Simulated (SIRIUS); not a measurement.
# AgI: 7 runs along one coordinate

System: AgI (F-43m, 2 atoms in the cell).
Method: Kohn-Sham DFT of a periodic cell, PBEsol, dojo-sr-pbesol-0.4.1-standard, no spin polarisation (SIRIUS 7.12.0).

The 7 runs differ only in the geometry, by an even scaling of the cell at fixed fractional positions. The structure derives from an entry of the Crystallography Open Database.

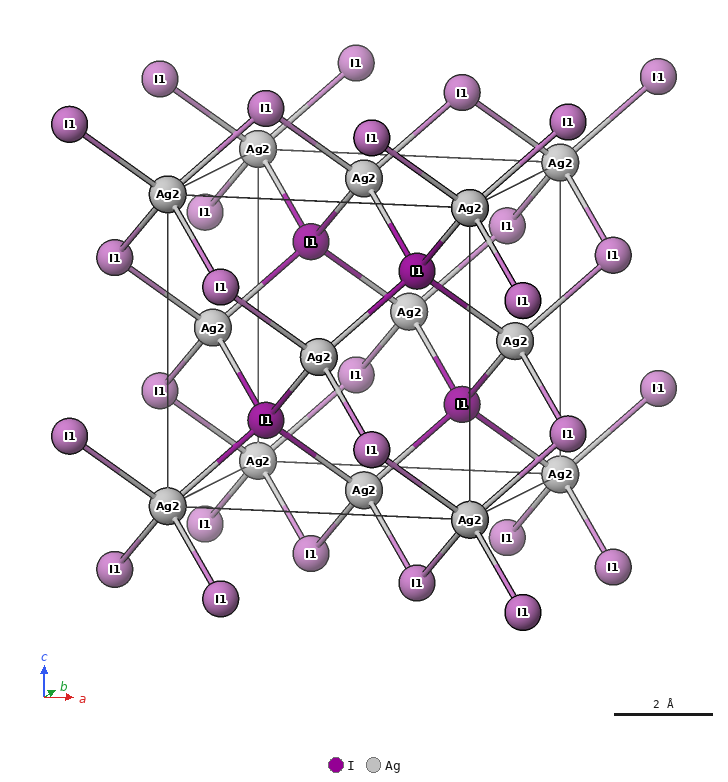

Figure 1. The structure of run 4 (ball-and-stick view of the cell 4 times as large as that of the calculation, set on its symmetry axes, seen slightly off an axis; neighbours outside the cell are drawn fainter; atoms are numbered from 1 in the order of the input). An atom can appear more than once, as a periodic image.

## Input of run 4
```
{
  "control": {
    "processing_unit": "cpu",
    "verbosity": 2,
    "num_bands_to_print": 21,
    "print_forces": true,
    "print_stress": true
  },
  "parameters": {
    "electronic_structure_method": "pseudopotential",
    "xc_functionals": ["XC_GGA_X_PBE_SOL", "XC_GGA_C_PBE_SOL"],
    "gk_cutoff": 9.1,
    "pw_cutoff": 18.2,
    "ngridk": [7, 7, 7],
    "shiftk": [0, 0, 0],
    "smearing": "fermi_dirac",
    "smearing_width": 0.0018374661,
    "num_bands": 21,
    "num_mag_dims": 0,
    "num_dft_iter": 100,
    "energy_tol": 1e-08,
    "density_tol": 1e-06
  },
  "iterative_solver": {
    "type": "davidson",
    "min_tolerance": 1e-10
  },
  "mixer": {
    "type": "anderson",
    "beta": 0.7,
    "max_history": 8
  },
  "settings": {
    "tol_ne": 1e-10,
    "pseudo_grid_cutoff": 6.5
  },
  "unit_cell": {
    "lattice_vectors": [
      [0.0, 0.707106781187, 0.707106781187],
      [0.707106781187, 0.0, 0.707106781187],
      [0.707106781187, 0.707106781187, 0.0]
    ],
    "lattice_vectors_scale": 8.6494695923,
    "atom_coordinate_units": "lattice",
    "atom_types": ["I", "Ag"],
    "atom_files": {
      "I": "I.json",
      "Ag": "Ag.json"
    },
    "atoms": {
      "I": [
        [0.75, 0.75, 0.75]
      ],
      "Ag": [
        [0.0, 0.0, 0.0]
      ]
    }
  }
}
```

Command:
```bash
upf_to_json I.upf
upf_to_json Ag.upf
OMP_NUM_THREADS=1 sirius.scf --input=sirius.json --output=out.json --task=0
```

Lattice vectors (Å) and fractional positions of run 4:
```
   0.000000    3.236500    3.236500
   3.236500    0.000000    3.236500
   3.236500    3.236500    0.000000
I   0.750000  0.750000  0.750000
Ag  0.000000  0.000000  0.000000
```

Run 6 has the same physical settings and fractional positions; its lattice vectors (Å) are:
```
   0.000000    3.279090    3.279090
   3.279090    0.000000    3.279090
   3.279090    3.279090    0.000000
```

## Results, with one run withheld

```csv
run,volume per atom (Å³),"free energy per atom, from the lowest run given (meV)",pressure (GPa),gap on the mesh (eV)
1,31.868,11.66,2.16,1.19
2,32.546,4.29,1.25,1.19
3,33.224,0.55,0.45,1.20
4,33.902,0.00,−0.26,1.20
5,34.580,2.25,−0.88,1.20
6,35.258,?,?,?
7,35.936,13.80,−1.89,1.21
```

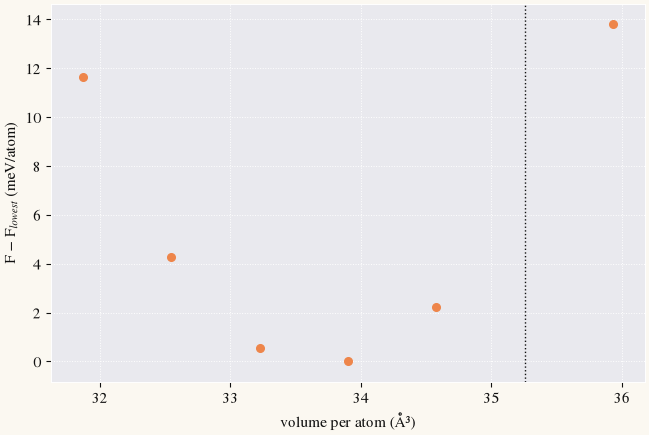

Figure 2. Free energy per atom of the runs given; the dotted line marks run 6.

Estimate the energy of run 6 from the others.

A cubic polynomial in V^(−2/3) (the Birch–Murnaghan form), fitted to the 6 runs given, misses them by under 0.01 meV per atom. With x = V^(−2/3) − 0.09598 Å⁻², it reads F = −0.13541 + 185.89 x + 8.8222e+05 x² + 6.9034e+06 x³ (meV per atom). At run 6 it gives 6.95 meV per atom, and the run itself gives 6.95. The slope of the fit gives a pressure −dF/dV of −1.38 GPa there, and the run prints −1.42 GPa. The fit has its minimum at 33.686 Å³ per atom, where V d²F/dV² gives 34.2 GPa: the bulk modulus at this level, since symmetry fixes the shape and the positions.

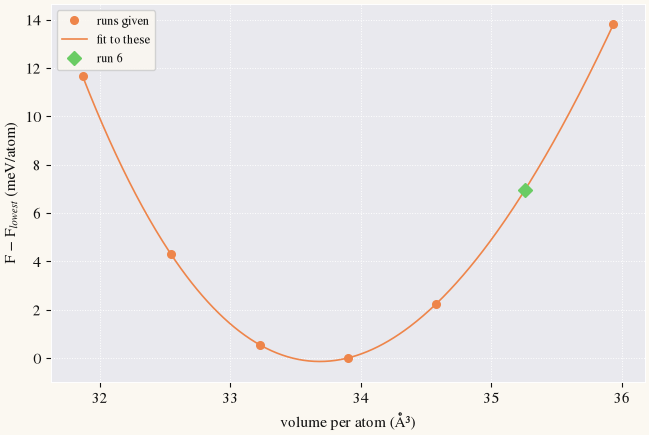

Figure 3. The fit and the withheld run.

## Some lines of the output (run 6)
```
[...]
[find] Efermi                         :       0.21142582
[find] Total energy                   :    -167.86233717 (Ha),    -335.72467434 (Ry)
[find] Free energy (E-TS)             :    -167.86233717 (Ha),    -335.72467435 (Ry)
[find] band gap (eV)                  :       1.20439916
[find] Efermi                         :       0.21141830
[find] Free energy (E-TS)             :    -167.86233718 (Ha),    -335.72467435 (Ry)
[find] band gap (eV)                  :       1.20433559
[find] Efermi                         :       0.21142152
[find] band gap (eV)                  :       1.20431047
[find] Efermi                         :       0.21142287
[find] band gap (eV)                  :       1.20432911
[find] Efermi                         :       0.21142221
[find] band gap (eV)                  :       1.20432690
[find] Efermi                         :       0.21142230
```

Run times: 7 timed runs behind this (PBEsol single point; inputs of 2 atoms) took 2.3 to 3 min of wall time each (median 2.7 min), on one thread of Intel Xeon at 2.5 GHz (Skylake/Cascade Lake). The hosts were shared, so the times are rough.
